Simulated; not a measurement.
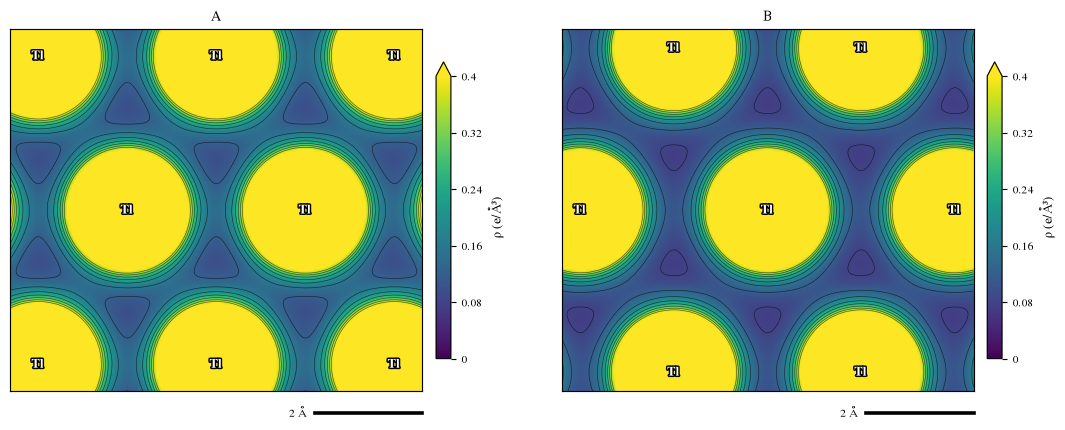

Tl. The valence electron density of two cells that differ in size, on the (100) plane of each (indices in the axes of the calculation cell), at one length scale and on one colour scale: B has 30.0 Å³ an atom and A 25.8.

Level of theory: DFT PBE+D3(BJ), scalar-relativistic, plane waves, PAW.

In a PAW calculation such maps are meaningful between the atoms, not at the nuclei.

> What does the compression do to the bonding and the properties?

From the larger cell to the smaller, the shortest Tl–Tl contact goes from 3.49 to 3.32 Å, and the density at its midpoint from 0.11 to 0.14 e/Å³; the pressure goes from −0.7 to 6 GPa.

Timing: of two timed runs behind this (PBE+D3(BJ) single point), the shorter took 1.7 s of wall time and the longer 1.9 s, on one thread of Arm Neoverse V2. The hosts were shared, and the program was a development build.
